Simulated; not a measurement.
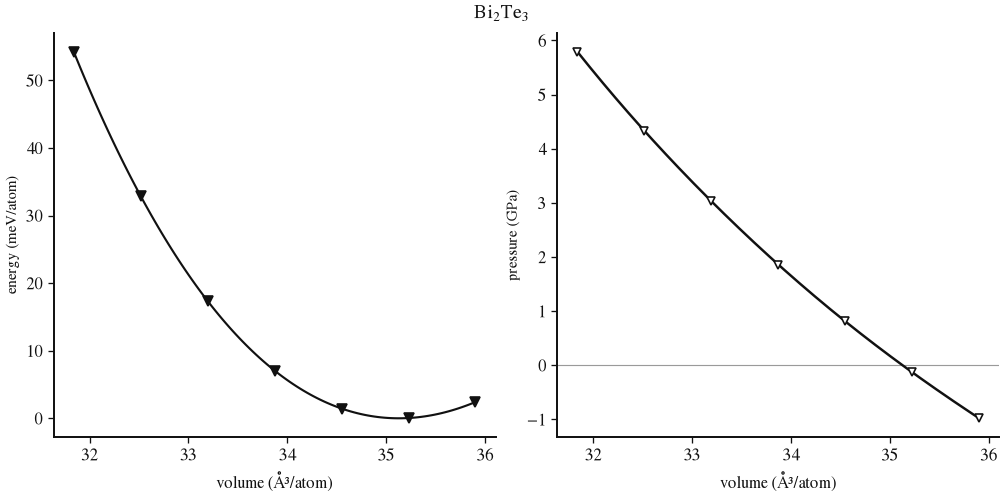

**Figure.** Energy and pressure against volume for Bi₂Te₃, space group R-3m (No. 166).

A third-order Birch–Murnaghan fit gives V0 = 35.13 Å³/atom, B0 = 47 GPa and B′ = 4.6. The energy is 54.22 meV/atom at volume 31.84 Å³/atom and 2.41 meV/atom at 35.90 Å³/atom; the lowest computed point is at volume 35.23 Å³/atom (0.04 meV/atom), and no other minimum shows. The pressure falls from 5.79 GPa at volume 31.84 Å³/atom to −0.98 GPa at 35.90 Å³/atom, and changes sign near 35.13 Å³/atom.

Computed with an electronic-structure code: plane-wave DFT, no spin polarisation; energies at scaled volumes of the given cell, shape and fractions fixed, counted from the fit's minimum, third-order Birch-Murnaghan fit. Level: PBE.

```tsv
setting	value
k mesh	7×7×7
occupations	Fermi–Dirac
smearing width	0.05 eV
potentials	JTH PAW
wave cutoff	1800 eV
density cutoff	7200 eV
```

Cell as given: a = 10.476 Å, b = 10.476 Å, c = 10.476 Å, α = 24.17°, β = 24.17°, γ = 24.17°; 5 atoms.

Limits of the calculation: spin-orbit coupling left out, heavy elements; the atomic fractions, and in a volume scan the shape, are frozen while scaling, which makes layered, chain and framework solids too stiff.

The PBE equation of state behind this (5 atoms in its input) needed 17 min of wall time on 2 threads of Intel Xeon at 2.5 GHz (Skylake/Cascade Lake). The host was shared, so the time is rough. The program was a development build.
